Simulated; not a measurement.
## Run report: ZrN, molecular dynamics (part 2 of 2)

Continued. System: ZrN (Fm-3m, 16 atoms in the cell). Method: DFT PBEsol, scalar-relativistic, plane waves, PAW, no spin polarisation; cutoff 420 eV, 2×2×2 k-mesh, Fermi–Dirac smearing of 0.05 eV. The structure derives from an entry of the Crystallography Open Database. Some settings of this run were made unusual or wrong on purpose.

Geometry of the input (Å; fractional positions):
```
-4.5685  4.5685  0.0000
-4.5685  0.0000  4.5685
0.0000  4.5685  4.5685
Zr 0.0000  0.0000  0.0000
Zr 0.5000  -0.0000  0.0000
Zr -0.0000  0.5000  0.0000
Zr -0.0000  0.0000  0.5000
Zr 0.5000  0.5000  0.0000
Zr 0.5000  0.0000  0.5000
Zr -0.0000  0.5000  0.5000
Zr 0.5000  0.5000  0.5000
N  0.7500  0.7500  0.7500
N  0.2500  0.7500  0.7500
N  0.7500  0.2500  0.7500
N  0.7500  0.7500  0.2500
N  0.2500  0.2500  0.7500
N  0.2500  0.7500  0.2500
N  0.7500  0.2500  0.2500
N  0.2500  0.2500  0.2500
```

**What the program printed, continued**
```
md step    25: t =   200.00 fs  T =   214.6 K  F+E_penalty+E_count = -36087.10692937 eV  E_kin = 0.416114 eV  conserved = -36086.90816199 eV  P_inst = -0.7483 GPa  (6 SCF iters)
SCF 27 converged in 6 iterations: F = -36087.100777 eV  dr2 = 8.73e-8
md step    26: t =   208.00 fs  T =   217.5 K  F+E_penalty+E_count = -36087.10077721 eV  E_kin = 0.421798 eV  conserved = -36086.90421471 eV  P_inst = -0.7552 GPa  (6 SCF iters)
SCF 28 converged in 6 iterations: F = -36087.108906 eV  dr2 = 6.87e-8
md step    27: t =   216.00 fs  T =   223.8 K  F+E_penalty+E_count = -36087.10890610 eV  E_kin = 0.433919 eV  conserved = -36086.90724040 eV  P_inst = -0.7384 GPa  (6 SCF iters)
SCF 29 converged in 6 iterations: F = -36087.089434 eV  dr2 = 5.78e-8
md step    28: t =   224.00 fs  T =   216.5 K  F+E_penalty+E_count = -36087.08943380 eV  E_kin = 0.419819 eV  conserved = -36086.90787660 eV  P_inst = -0.6552 GPa  (6 SCF iters)
SCF 30 converged in 6 iterations: F = -36087.034480 eV  dr2 = 6.57e-8
md step    29: t =   232.00 fs  T =   194.0 K  F+E_penalty+E_count = -36087.03447965 eV  E_kin = 0.376062 eV  conserved = -36086.90164689 eV  P_inst = -0.5091 GPa  (6 SCF iters)
iter 1 solved again at ethr=4.64e-5 eV; its pass at ethr=3.10e-3 eV (dr2=6.32e-2 eV) is discarded
SCF iter   1: F=—  HF=-36087.031911 eV  |F-HF|=—  |Δ(HF+E_count)|=         —  Δρ=4.59e-3  dr2=6.45e-2  ethr=4.64e-5  ⟨swp⟩=5.8  Hψ=1605  notcnv=0  defer=1
preconditioner: auto → Resta (q_TF=auto, 2.579 Å⁻¹)  ε∞=3.9  [insulator: Δε(μ)=0.136 eV  Ē_g=17.235 eV  σ=0.050 eV  W_gap=0.59  n_scr=58 (ndim 8)  ℏωp=29.5 eV  f_vac=0.000  D(μ)=4.81/eV (n_scr^D=26)  ε∞_Penn≈3.9]
SCF iter   2: F=—  HF=-36087.021335 eV  |F-HF|=—  |Δ(HF+E_count)|=   1.06e-2  Δρ=2.29e-3  dr2=1.27e-2  ethr=4.64e-5  ⟨swp⟩=1.0  Hψ=349  notcnv=0  defer=2
SCF iter   3: F=—  HF=-36087.018487 eV  |F-HF|=—  |Δ(HF+E_count)|=   2.85e-3  Δρ=4.19e-4  dr2=2.90e-4  ethr=9.31e-6  ⟨swp⟩=2.0  Hψ=433  notcnv=0  defer=2
SCF iter   4: F=—  HF=-36087.018444 eV  |F-HF|=—  |Δ(HF+E_count)|=   4.35e-5  Δρ=9.18e-5  dr2=1.03e-5  ethr=2.14e-7  ⟨swp⟩=2.0  Hψ=463  notcnv=0  defer=2
SCF iter   5: F=—  HF=-36087.018668 eV  |F-HF|=—  |Δ(HF+E_count)|=   2.24e-4  Δρ=1.60e-5  dr2=3.51e-7  ethr=7.61e-9  ⟨swp⟩=2.0  Hψ=477  notcnv=0  defer=2
SCF iter   6: F=-36087.018668 eV  HF=-36087.018668 eV  |F-HF|=1.79e-9  |Δ(HF+E_count)|=   1.40e-8  Δρ=2.80e-6  dr2=1.02e-8  ethr=7.35e-11  ⟨swp⟩=4.0  Hψ=1021  notcnv=0
SCF 31 converged in 6 iterations: F = -36087.018668 eV  dr2 = 1.02e-8
md step    30: t =   240.00 fs  T =   187.4 K  F+E_penalty+E_count = -36087.01866813 eV  E_kin = 0.363315 eV  conserved = -36086.90310479 eV  P_inst = -0.4594 GPa  (6 SCF iters)
```

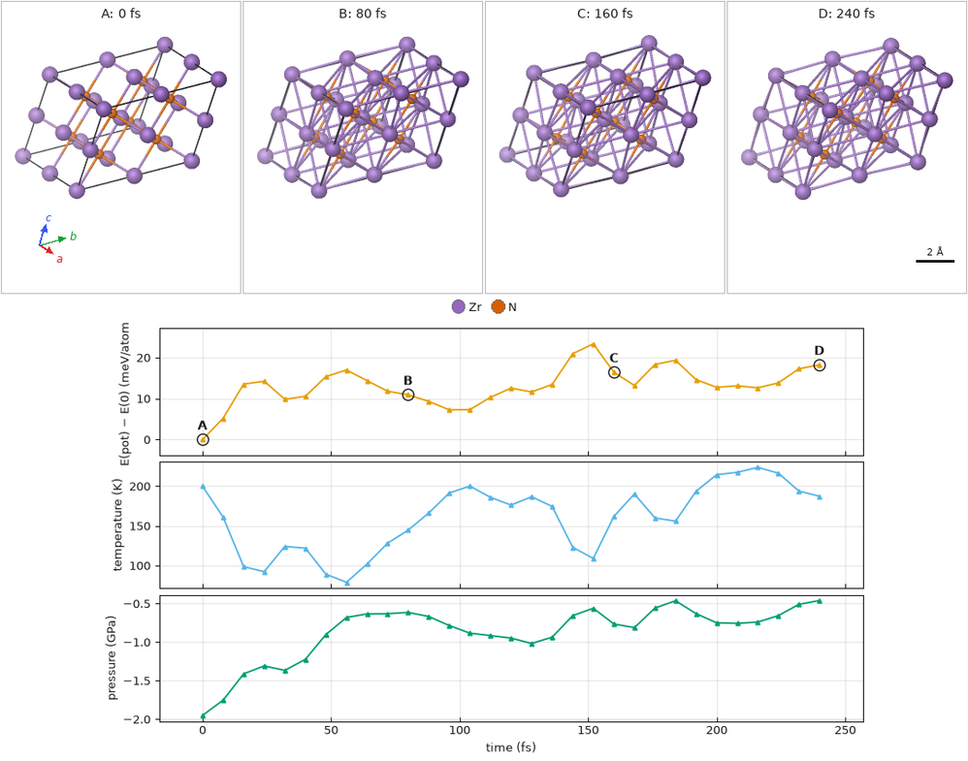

Frames of the molecular dynamics (ball-and-stick, reduced simulation cell, seen slightly off an axis) above the curves, on which the letters mark them. The trajectory kept here has 31 frames over 240 fs. The temperature starts at 200 K, ranges from 79 to 224 K and averages 180 K over the second half. The potential energy ends 18.3 meV/atom above its first value. The conserved quantity stays within 1.7 meV/atom. With the common drift removed, the root-mean-square displacement is 0.08 Å, and Zr7 has moved furthest (0.13 Å).

```
SCF converged after 6 iterations
Free energy (F): -36087.018668 eV
Harris-Foulkes:  -36087.018668 eV  (|F-HF|=1.79e-9)
Internal energy: -36086.976012 eV  (E = F + TS)
E sigma→0 (E₀):  -36086.997340 eV
Entropy (-TS):   -0.042656 eV (-2.666 meV/atom)
Fermi energy:    17.668834 eV
--- Per-component energies (eV) ---
  E_band       = -192.846255
  E_kinetic    = 3742.782791
  E_local      = -4978.792978  (includes V_loc(G=0)·N_el)
  E_nonlocal   = 1000.122041
  E_hartree    = 1500.068629
  E_xc         = -1781.499462
  E_vxc        = -2159.745105  (∫ρ·V_xc dr)
  E_paw        = -24174.387126  (= ΣΔE_a)
  E_vpaw       = -797.351378  (= ΣTr[D̂ρ^β])
  E_aug_tail   = 0.000914  (compensation charges beyond the density's cutoff)
  E_ewald      = -11396.821375
  E_core_change = 1.550554  (= ΣΔE_core)
  E_smearing   = -0.042656  (= −TS)
  E_closure    = 0.000000  (closes the sum)
  Σ components = -36087.018668   (vs F -36087.018668, Δ=0.00e0)
--- Forces (eV/Å), atoms counted from 1 ---
  atom   1  Zr     0.29960989    -0.40847645     0.48524160
  atom   2  Zr     0.30602163    -0.23199371     0.12349806
  atom   3  Zr    -1.03423655    -0.13395571     0.12373671
  atom   4  Zr    -0.25518725    -0.30919769     0.20113783
  atom   5  Zr     0.84069867     0.34913728     0.06227319
  atom   6  Zr     0.63277185     0.18621837    -0.75720831
  atom   7  Zr     0.40008519     0.85703036    -0.51319925
  atom   8  Zr    -0.66598188    -0.22729739     0.15211628
  atom   9  N     -0.86497108    -0.21952164     0.47071572
  atom  10  N      0.57167604    -0.69667256    -0.52017216
  atom  11  N     -0.36782695    -0.49814691     0.13099975
  atom  12  N     -0.45011064     0.35825171    -0.16559421
  atom  13  N      0.17181689     0.00189750     0.34029446
  atom  14  N     -0.07077882     0.70216587    -0.02372504
  atom  15  N      0.00789232     0.39590017     0.15635645
  atom  16  N      0.47851103    -0.12534085    -0.26647073
  max |Σ_I F_I| component: 9.65e-6 eV/Å
--- Stress (GPa, compression-positive) ---
       -0.465639       0.645059      -0.059070
        0.645059      -1.017199      -0.226875
       -0.059070      -0.226875      -0.546544
  P = ⅓ Tr σ = -0.6765 GPa (-6.765 kbar)
--- MD trajectory: 30 steps, t = 0.0 → 240.0 fs ---
  final state: T = 187.4 K   F+E_penalty+E_count = -36087.01866813 eV   E_kin = 0.363315 eV
  conserved energy: peak-to-peak 2.711e-2 eV (1.694e-3 eV/atom) over 240.0 fs
```

**Trajectory as extended XYZ (Å, eV, eV/Å), 6 of the 31 frames kept, from step=0 to step=30**
```
16
Lattice="-4.5685 4.5685 0.0000 -4.5685 0.0000 4.5685 0.0000 4.5685 4.5685" Properties=species:S:1:pos:R:3:forces:R:3 step=0 time_fs=0.0 energy=-36087.31087 temperature=200.0 pressure_GPa=-1.95
Zr    0.0000    0.0000    0.0000    0.0000   0.0001   0.0001
Zr   -2.2842    2.2842    0.0000    0.0000   0.0000   0.0000
Zr   -2.2842    0.0000    2.2842    0.0001   0.0000   0.0000
Zr    0.0000    2.2842    2.2842    0.0000  -0.0001  -0.0001
Zr   -4.5685    2.2842    2.2842    0.0000   0.0001   0.0001
Zr   -2.2842    4.5685    2.2842   -0.0001   0.0000   0.0000
Zr   -2.2842    2.2842    4.5685    0.0000   0.0000   0.0000
Zr   -4.5685    4.5685    4.5685    0.0000  -0.0001  -0.0001
N    -6.8527    6.8527    6.8527    0.0000   0.0000   0.0000
N    -4.5685    4.5685    6.8527    0.0000   0.0000   0.0000
N    -4.5685    6.8527    4.5685    0.0000   0.0000   0.0000
N    -6.8527    4.5685    4.5685    0.0000   0.0000   0.0000
N    -2.2842    4.5685    4.5685    0.0000   0.0000   0.0000
N    -4.5685    2.2842    4.5685    0.0000   0.0000   0.0000
N    -4.5685    4.5685    2.2842    0.0000   0.0000   0.0000
N    -2.2842    2.2842    2.2842    0.0000   0.0000   0.0000
16
Lattice="-4.5685 4.5685 0.0000 -4.5685 0.0000 4.5685 0.0000 4.5685 4.5685" Properties=species:S:1:pos:R:3:forces:R:3 step=6 time_fs=48.0 energy=-36087.06485 temperature=89.1 pressure_GPa=-0.90
Zr   -0.0097   -0.0334   -0.0446    0.0780   0.1850   0.6693
Zr   -2.3020    2.2861   -0.0382    0.0465  -0.2049   0.1287
Zr   -2.1677    0.0976    2.3035   -0.9302  -0.7185  -0.1810
Zr   -0.0156    2.2842    2.3155    0.6395  -0.5314   0.0765
Zr   -4.6127    2.3286    2.2290    0.8397   0.0177  -0.0496
Zr   -2.3566    4.4651    2.3223    0.1870   0.6078  -0.4309
Zr   -2.2757    2.2496    4.6189    0.2738   0.4890  -0.2884
Zr   -4.5450    4.5966    4.5744   -0.2269   0.1734  -0.3968
N    -6.8220    6.8527    6.8838   -0.4604  -0.0367  -0.2268
N    -4.5788    4.5567    6.8107    0.1553   0.1339   0.4061
N    -4.5342    6.8933    4.5575   -0.3066  -0.5691   0.0624
N    -6.8290    4.5255    4.5465   -0.3232   0.3647   0.3293
N    -2.2991    4.5779    4.6338    0.3049  -0.1446  -0.6065
N    -4.5811    2.2864    4.5100   -0.0198  -0.0439   0.5531
N    -4.5897    4.5941    2.2597    0.4728  -0.1310   0.1248
N    -2.2415    2.2575    2.3002   -0.7305   0.4086  -0.1700
16
Lattice="-4.5685 4.5685 0.0000 -4.5685 0.0000 4.5685 0.0000 4.5685 4.5685" Properties=species:S:1:pos:R:3:forces:R:3 step=12 time_fs=96.0 energy=-36087.19462 temperature=191.6 pressure_GPa=-0.78
Zr    0.0013   -0.0395    0.0513    0.0986   0.2414  -0.2666
Zr   -2.3184    2.2625   -0.0520    0.0940   0.0922   0.2654
Zr   -2.2351    0.0618    2.2872   -0.4326  -0.4927   0.2533
Zr    0.0231    2.2003    2.3612   -0.2965   0.4502  -0.4921
Zr   -4.5584    2.3500    2.2120   -0.1235  -0.6854   0.5801
Zr   -2.3543    4.5161    2.2549    0.4826   0.1286   0.1454
Zr   -2.2517    2.3117    4.6127   -0.5087  -0.1180  -0.2003
Zr   -4.5762    4.6148    4.5376   -0.0004  -0.3659   0.2881
N    -6.8502    6.8623    6.8133    0.0084  -0.0146   0.4276
N    -4.5517    4.6213    6.8661   -0.2170  -0.3912  -0.0485
N    -4.6277    6.8407    4.5903    0.7221   0.0703  -0.2903
N    -6.8415    4.6141    4.6027    0.0019  -0.4074  -0.4622
N    -2.3043    4.5311    4.5216    0.2212   0.3623   0.4414
N    -4.5169    2.2980    4.5987   -0.4598  -0.0563  -0.2138
N    -4.5871    4.5035    2.3312    0.1875   0.7246  -0.4528
N    -2.2954    2.2512    2.2814    0.2223   0.4620   0.0252
16
Lattice="-4.5685 4.5685 0.0000 -4.5685 0.0000 4.5685 0.0000 4.5685 4.5685" Properties=species:S:1:pos:R:3:forces:R:3 step=18 time_fs=144.0 energy=-36086.97564 temperature=123.1 pressure_GPa=-0.66
Zr    0.0336   -0.0109    0.0945   -0.6096  -0.4088  -0.3783
Zr   -2.2876    2.2564   -0.0122   -0.4226   0.1638  -0.0775
Zr   -2.3801   -0.0651    2.3205    1.2531   0.1702  -0.0987
Zr    0.0148    2.2256    2.3168   -0.3972   0.2989   0.2110
Zr   -4.5318    2.3007    2.2787   -1.0618  -0.1930  -0.3145
Zr   -2.2351    4.6460    2.2025   -0.0072  -0.6512   0.4414
Zr   -2.2620    2.3595    4.5669   -0.1588  -0.7939   0.2784
Zr   -4.6056    4.5786    4.5031   -0.0243   0.0917   0.3384
N    -6.8776    6.8061    6.8454    0.3167   0.6116   0.0965
N    -4.5470    4.4674    6.8721   -0.5368   0.8770  -0.1337
N    -4.5715    6.8433    4.5787    0.2833   0.3145  -0.0884
N    -6.9451    4.5619    4.5480    0.9561  -0.0467  -0.0394
N    -2.2445    4.6240    4.5808   -0.3364  -0.4469  -0.1458
N    -4.6321    2.2378    4.6022    0.6317   0.2840  -0.3482
N    -4.5382    4.5743    2.2813   -0.3534  -0.0647   0.0418
N    -2.3222    2.3215    2.2585    0.4671  -0.2064   0.2168
16
Lattice="-4.5685 4.5685 0.0000 -4.5685 0.0000 4.5685 0.0000 4.5685 4.5685" Properties=species:S:1:pos:R:3:forces:R:3 step=24 time_fs=192.0 energy=-36087.07680 temperature=193.8 pressure_GPa=-0.63
Zr    0.0135   -0.0184    0.0272   -0.0583   0.3882  -0.1846
Zr   -2.2914    2.2918    0.0089   -0.1148   0.1591  -0.4873
Zr   -2.3240   -0.1145    2.3519    0.2347   0.7359  -0.5025
Zr   -0.0096    2.3600    2.2734    1.0392  -0.4884   0.1878
Zr   -4.6429    2.2501    2.2861    0.8209   0.3123  -0.3048
Zr   -2.1858    4.6744    2.2458   -0.9372  -0.6582   0.1899
Zr   -2.2729    2.2476    4.5747    0.0749   0.3511   0.3352
Zr   -4.5827    4.5684    4.5151    0.4921   0.1707   0.0433
N    -6.8502    6.8415    6.8842   -0.4363   0.2119  -0.2629
N    -4.5297    4.6198    6.8078   -0.3222  -0.4830   0.3495
N    -4.5719    6.8229    4.5435   -0.0171   0.3149   0.2146
N    -6.8001    4.5886    4.5677   -0.5037  -0.2745   0.1013
N    -2.3264    4.5482    4.5787    0.4932   0.1129  -0.0606
N    -4.5300    2.3606    4.5307   -0.2750  -0.7522   0.4423
N    -4.5878    4.5995    2.2656    0.2065  -0.2659   0.2111
N    -2.2090    2.2600    2.3096   -0.6970   0.1650  -0.2722
16
Lattice="-4.5685 4.5685 0.0000 -4.5685 0.0000 4.5685 0.0000 4.5685 4.5685" Properties=species:S:1:pos:R:3:forces:R:3 step=30 time_fs=240.0 energy=-36087.01867 temperature=187.4 pressure_GPa=-0.46
Zr   -0.0453    0.0298   -0.0440    0.2996  -0.4085   0.4852
Zr   -2.3255    2.3460   -0.0674    0.3060  -0.2320   0.1235
Zr   -2.2202   -0.0134    2.2946   -1.0342  -0.1340   0.1237
Zr    0.0861    2.3637    2.2887   -0.2552  -0.3092   0.2011
Zr   -4.6604    2.2276    2.2509    0.8407   0.3491   0.0623
Zr   -2.3341    4.5827    2.3180    0.6328   0.1862  -0.7572
Zr   -2.2775    2.1705    4.6418    0.4001   0.8570  -0.5132
Zr   -4.4987    4.5674    4.5880   -0.6660  -0.2273   0.1521
N    -6.7935    6.8821    6.8225   -0.8650  -0.2195   0.4707
N    -4.6095    4.6186    6.8897    0.5717  -0.6967  -0.5202
N    -4.5563    6.9027    4.5566   -0.3678  -0.4981   0.1310
N    -6.8094    4.5360    4.5942   -0.4501   0.3583  -0.1656
N    -2.2804    4.5573    4.5453    0.1718   0.0019   0.3403
N    -4.5694    2.2247    4.5728   -0.0708   0.7022  -0.0237
N    -4.5668    4.5309    2.2631    0.0079   0.3959   0.1564
N    -2.3505    2.2926    2.3251    0.4785  -0.1253  -0.2665
```

Time and hardware: the PBEsol dynamics run behind this (16 atoms in its input) took 67 s of wall time on 4 threads (processor not recorded). Launch command: `dft run input.yaml --threads 4 --pin off --max-ram 5120MiB --backend cpu --events-out ev --progress --plain --runs-dir out`. The program was a development build.
